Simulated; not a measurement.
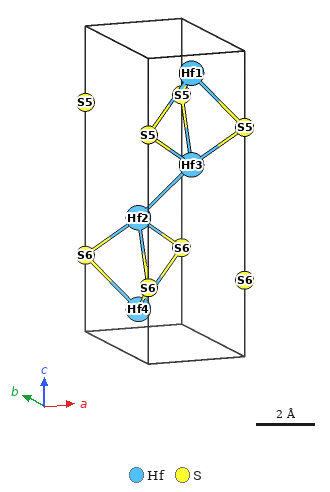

Figure 1. The structure of run 1 (ball-and-stick view of the cell of the calculation, seen at an oblique angle; atoms are numbered from 1 in the order of the input). An atom can appear more than once, as a periodic image. Near neighbours in the periodic cell (some may lie outside the picture): Hf has 3 Hf at 3.05 Å and 3 S at 2.62 Å; S has 6 Hf at 2.62 Å.

# Two runs on Hf₂S

System: Hf₂S (P6₃/mmc, 6 atoms in the cell).
Method of run 1: DFT PBE, scalar-relativistic, plane waves, PAW, no spin polarisation.

The structure derives from a Materials Project entry. Text and figures count atoms from 1; the logs count them from 0 in places.

Input file, run 1:
```yaml
crystal:
  lattice:
    - [3.3742737662, 0.0, 0.0]
    - [-1.6871368831, 2.9222068008, 0.0]
    - [0.0, 0.0, 11.71740703]
  atoms:
    - { symbol: Hf, position: [0.6666666667, 0.3333333333, 0.89981164] }
    - { symbol: Hf, position: [0.3333333333, 0.6666666667, 0.39981164] }
    - { symbol: Hf, position: [0.6666666667, 0.3333333333, 0.60018836] }
    - { symbol: Hf, position: [0.3333333333, 0.6666666667, 0.10018836] }
    - { symbol: S, position: [0.0, 0.0, 0.75] }
    - { symbol: S, position: [0.0, 0.0, 0.25] }
basis:
  ecutwfc: 420
kpoints:
  mp_grid: { grid: [12, 12, 4] }
hamiltonian:
  xc: pbe
scf:
  occupations: { method: gaussian, width: 0.1 }
output:
  forces: true
  stress: true
  eigenvalues: true
relax:
  adjacent_minimum: "off"
  f_tol: 0.01
  max_steps: 60
  cell: { stress_tol: 0.05 }
```

Launched with:
```bash
dft run input.yaml --threads 1 --pin off --max-ram 2560MiB --backend cpu --events-out ev --progress --plain --runs-dir out
```

Hardware: 1 thread of Arm Neoverse V1, 24 GiB of memory available, shared host.

Output, shortened to warnings, some set-up lines, iterations and results (run 1):
```
Basis set: ecut = 420 eV, 2271 PW (Γ), exchange–correlation on 48×48×160 points (8 copies of the dense FFT grid, shifted against one another)
Symmetry: 24 space group operations
k-points: 57 of 576
Initial density: superposition of atomic densities (neutral atoms: chi_scale 0, normalization atom), corrected by the library's trained network
[...]
SCF iter   1: F=—  HF=-64695.716832 eV  |F-HF|=—  |Δ(HF+E_count)|=         —  Δρ=4.99e-3  dr2=4.09e-2  ethr=1.77e-3  ⟨swp⟩=5.1  Hψ=12849  notcnv=0  defer=14
SCF iter   2: F=—  HF=-64695.714114 eV  |F-HF|=—  |Δ(HF+E_count)|=   2.72e-3  Δρ=3.23e-3  dr2=2.09e-2  ethr=3.52e-5  ⟨swp⟩=2.0  Hψ=4892  notcnv=0  defer=18
SCF iter   3: F=—  HF=-64695.711023 eV  |F-HF|=—  |Δ(HF+E_count)|=   3.09e-3  Δρ=7.40e-4  dr2=1.90e-3  ethr=1.80e-5  ⟨swp⟩=2.0  Hψ=6100  notcnv=0  defer=18
SCF iter   4: F=—  HF=-64695.710493 eV  |F-HF|=—  |Δ(HF+E_count)|=   5.30e-4  Δρ=5.05e-4  dr2=5.56e-4  ethr=1.64e-6  ⟨swp⟩=2.0  Hψ=5981  notcnv=0  defer=18
SCF iter   5: F=—  HF=-64695.710430 eV  |F-HF|=—  |Δ(HF+E_count)|=   6.26e-5  Δρ=2.14e-4  dr2=5.85e-5  ethr=4.80e-7  ⟨swp⟩=2.0  Hψ=5986  notcnv=0  defer=18
[... 56 lines ...]
SCF iter   4: F=—  HF=-64695.724350 eV  |F-HF|=—  |Δ(HF+E_count)|=   9.62e-9  Δρ=9.22e-7  dr2=9.51e-10  ethr=2.20e-11  ⟨swp⟩=3.0  Hψ=7299  notcnv=0
SCF iter   5: F=—  HF=-64695.724350 eV  |F-HF|=—  |Δ(HF+E_count)|=  2.47e-10  Δρ=2.72e-7  dr2=1.42e-10  ethr=1.00e-12  ⟨swp⟩=2.0  Hψ=7299  notcnv=0
SCF iter   6: F=-64695.724350 eV  HF=-64695.724350 eV  |F-HF|=2.18e-11  |Δ(HF+E_count)|=  1.46e-11  Δρ=9.05e-8  dr2=2.46e-11  ethr=1.00e-12  ⟨swp⟩=4.8  Hψ=15120  notcnv=0
SCF 7 converged in 6 iterations: F = -64695.724350 eV  dr2 = 2.46e-11
relax step   7: F+E_penalty+E_count = -64695.72435023 eV  Δ(F+E_penalty+E_count) = -4.244e-4 eV  max|allowed force component| = 8.379e-4 eV/Å  Δτ_max = 0.0000 Å  P = -0.008 …
basis re-selected at this cell: Δ(F+E_penalty+E_count) = -4.244e-4 eV, ΔP = -0.001 GPa vs the last step (what re-selecting the basis moved, of the pressure what is left beyond the Pulay correction that the steps carried, after the strain that the cell walked since its last selection, with what the …
SCF converged after 6 iterations
Free energy (F): -64695.724350 eV
Harris-Foulkes:  -64695.724350 eV  (|F-HF|=2.18e-11)
Internal energy: -64695.708839 eV  (E = F + TS)
E sigma→0 (E₀):  -64695.716595 eV
Entropy (-TS):   -0.015511 eV (-2.585 meV/atom)
Fermi energy:    18.203776 eV
--- Per-component energies (eV) ---
  E_band       = 38.582160
  E_kinetic    = 1909.221287
  E_local      = -22393.777465  (includes V_loc(G=0)·N_el)
  E_nonlocal   = -4921.942214
  E_hartree    = 10500.778187
  E_xc         = -1395.951893
  E_vxc        = -1242.025092  (∫ρ·V_xc dr)
  E_paw        = -28909.172622  (= ΣΔE_a)
  E_vpaw       = 5685.549457  (= ΣTr[D̂ρ^β])
  E_aug_tail   = -0.000002  (compensation charges beyond the density's cutoff)
  E_ewald      = -19484.864116
  E_smearing   = -0.015511  (= −TS)
  E_closure    = -0.000000  (closes the sum)
  Σ components = -64695.724350   (vs F -64695.724350, Δ=0.00e0)
--- Forces (eV/Å), atoms counted from 1 ---
  atom   1  Hf     0.00000000     0.00000000     0.00083790
  atom   2  Hf     0.00000000    -0.00000000     0.00083790
  atom   3  Hf    -0.00000000     0.00000000    -0.00083790
  atom   4  Hf     0.00000000    -0.00000000    -0.00083790
  atom   5  S      0.00000000    -0.00000000     0.00000000
  atom   6  S     -0.00000000     0.00000000    -0.00000000
  max |Σ_I F_I| component: 1.39e-17 eV/Å
--- Stress (GPa, compression-positive) ---
       -0.012503       0.000000       0.000000
       -0.000000      -0.012503      -0.000000
        0.000000      -0.000000       0.000038
  P = ⅓ Tr σ = -0.0083 GPa (-0.083 kbar)
--- Relaxed structure (6 steps of the walk, 5 accepted, 1 SCFs on fresh bases) ---
  F+E_penalty+E_count = -64695.72435023 eV   max|allowed force component| = 8.379e-4 eV/Å   (the final SCF, on the basis selected at the relaxed cell)
  cell:  # Å, volume = 117.3455 Å³
    - [3.3879990169333105, -2.1369306728562258e-33, 0.0]
    - [-1.6939995084666553, 2.9340932166609517, -9.629326823126711e-36]
    - [0.0, -3.861148423156361e-35, 11.804545209361653]
  atoms:
[...]
```

Run 2 used a changed input.

The two runs side by side:

| quantity | run 1 | run 2 |
| --- | --- | --- |
| outcome | converged | converged |
| free energy per atom (eV) | −10782.6207 | −10694.7564 |
| energy per atom, smearing taken to zero (eV) | −10782.6194 | −10694.7552 |
| gap on the mesh (eV) | 0.00 | 0.00 |
| pressure (GPa) | −0.01 | 0.01 |
| volume per atom (Å³) | 19.56 | 18.85 |
| largest force (eV/Å) | 0.001 | 0.005 |
| SCF iterations | 52 | 45 |
| irreducible k-points | 57 | 57 |
| wall time (shared host) | 3.4 min | 2.8 min |

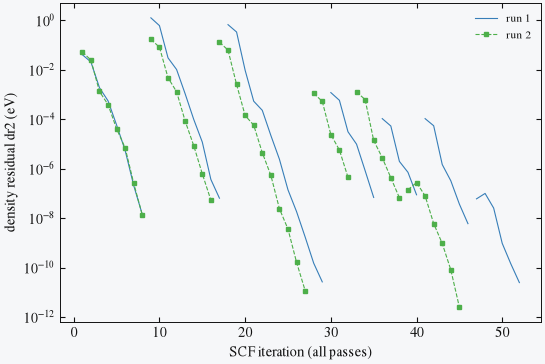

Figure 2. Convergence of the two runs: density residual dr2 against the SCF iteration. A break in a curve parts two SCF passes. Run 1 takes 52 iterations in all, and run 2 takes 45.

What was changed in the input?

The change (lines with − go, lines with + come):
```diff
-  xc: pbe
+  xc: pbesol
```

The total energies belong to different methods, so their difference says nothing on which is more stable or more accurate. The volume per atom goes from 19.56 to 18.85 Å³. The functional changes from PBE to PBEsol. The SCF takes 45 iterations over all geometry steps against 52.

Output, shortened to warnings, some set-up lines, iterations and results (run 2):
```
Basis set: ecut = 420 eV, 2271 PW (Γ), exchange–correlation on 48×48×160 points (8 copies of the dense FFT grid, shifted against one another)
Symmetry: 24 space group operations
k-points: 57 of 576
Initial density: superposition of atomic densities (neutral atoms: chi_scale 0, normalization atom), corrected by the library's trained network
[...]
SCF iter   1: F=—  HF=-64168.519206 eV  |F-HF|=—  |Δ(HF+E_count)|=         —  Δρ=5.09e-3  dr2=5.34e-2  ethr=1.77e-3  ⟨swp⟩=5.1  Hψ=12821  notcnv=0  defer=15
SCF iter   2: F=—  HF=-64168.515660 eV  |F-HF|=—  |Δ(HF+E_count)|=   3.55e-3  Δρ=3.23e-3  dr2=2.48e-2  ethr=4.60e-5  ⟨swp⟩=1.5  Hψ=4654  notcnv=0  defer=21
SCF iter   3: F=—  HF=-64168.511240 eV  |F-HF|=—  |Δ(HF+E_count)|=   4.42e-3  Δρ=6.96e-4  dr2=1.33e-3  ethr=2.14e-5  ⟨swp⟩=2.0  Hψ=5517  notcnv=0  defer=21
SCF iter   4: F=—  HF=-64168.510966 eV  |F-HF|=—  |Δ(HF+E_count)|=   2.74e-4  Δρ=4.20e-4  dr2=3.92e-4  ethr=1.15e-6  ⟨swp⟩=2.0  Hψ=5981  notcnv=0  defer=21
SCF iter   5: F=—  HF=-64168.510793 eV  |F-HF|=—  |Δ(HF+E_count)|=   1.73e-4  Δρ=1.92e-4  dr2=4.11e-5  ethr=3.38e-7  ⟨swp⟩=2.0  Hψ=6145  notcnv=0  defer=21
[... 47 lines ...]
SCF iter   5: F=—  HF=-64168.538537 eV  |F-HF|=—  |Δ(HF+E_count)|=  6.11e-10  Δρ=5.84e-7  dr2=9.43e-10  ethr=5.19e-12  ⟨swp⟩=2.0  Hψ=7296  notcnv=0
SCF iter   6: F=—  HF=-64168.538537 eV  |F-HF|=—  |Δ(HF+E_count)|=  1.82e-10  Δρ=1.56e-7  dr2=8.07e-11  ethr=1.00e-12  ⟨swp⟩=2.0  Hψ=6323  notcnv=0
SCF iter   7: F=-64168.538537 eV  HF=-64168.538537 eV  |F-HF|=7.28e-12  |Δ(HF+E_count)|=  4.37e-11  Δρ=3.21e-8  dr2=2.49e-12  ethr=1.00e-12  ⟨swp⟩=4.2  Hψ=14086  notcnv=0
SCF 6 converged in 7 iterations: F = -64168.538537 eV  dr2 = 2.49e-12
relax step   6: F+E_penalty+E_count = -64168.53853738 eV  Δ(F+E_penalty+E_count) = +5.740e-4 eV  max|allowed force component| = 5.223e-3 eV/Å  Δτ_max = 0.0000 Å  P = +0.013 …
basis re-selected at this cell: Δ(F+E_penalty+E_count) = +5.740e-4 eV, ΔP = +0.002 GPa vs the last step (what re-selecting the basis moved, of the pressure what is left beyond the Pulay correction that the steps carried, after the strain that the cell walked since its last selection, with what the …
SCF converged after 7 iterations
Free energy (F): -64168.538537 eV
Harris-Foulkes:  -64168.538537 eV  (|F-HF|=7.28e-12)
Internal energy: -64168.523920 eV  (E = F + TS)
E sigma→0 (E₀):  -64168.531229 eV
Entropy (-TS):   -0.014617 eV (-2.436 meV/atom)
Fermi energy:    18.736900 eV
--- Per-component energies (eV) ---
  E_band       = 118.655949
  E_kinetic    = 1916.241444
  E_local      = -21998.792945  (includes V_loc(G=0)·N_el)
  E_nonlocal   = -4898.423930
  E_hartree    = 10336.636244
  E_xc         = -1386.873206
  E_vxc        = -1243.816187  (∫ρ·V_xc dr)
  E_paw        = -28396.504781  (= ΣΔE_a)
  E_vpaw       = 5670.175079  (= ΣTr[D̂ρ^β])
  E_aug_tail   = -0.000002  (compensation charges beyond the density's cutoff)
  E_ewald      = -19745.935008
  E_core_change = 5.128265  (= ΣΔE_core)
  E_smearing   = -0.014617  (= −TS)
  E_closure    = 0.000000  (closes the sum)
  Σ components = -64168.538537   (vs F -64168.538537, Δ=0.00e0)
--- Forces (eV/Å), atoms counted from 1 ---
  atom   1  Hf    -0.00000000     0.00000000     0.00522347
  atom   2  Hf     0.00000000    -0.00000000     0.00522347
  atom   3  Hf     0.00000000     0.00000000    -0.00522347
  atom   4  Hf     0.00000000    -0.00000000    -0.00522347
  atom   5  S     -0.00000000    -0.00000000    -0.00000000
  atom   6  S      0.00000000     0.00000000     0.00000000
  max |Σ_I F_I| component: 1.85e-17 eV/Å
--- Stress (GPa, compression-positive) ---
        0.025192       0.000000       0.000000
        0.000000       0.025192      -0.000000
        0.000000      -0.000000      -0.009932
  P = ⅓ Tr σ = 0.0135 GPa (0.135 kbar)
--- Relaxed structure (5 steps of the walk, 4 accepted, 1 SCFs on fresh bases) ---
  F+E_penalty+E_count = -64168.53853738 eV   max|allowed force component| = 5.223e-3 eV/Å   (the final SCF, on the basis selected at the relaxed cell)
  cell:  # Å, volume = 113.1184 Å³
    - [3.3462106939578136, 2.9242940719931702e-33, 3.558076437406138e-34]
    - [-1.6731053469789068, 2.8979034673826223, -3.319730510403343e-34]
[...]
```

For both runs: Spin–orbit coupling is left out, which matters for Hf.
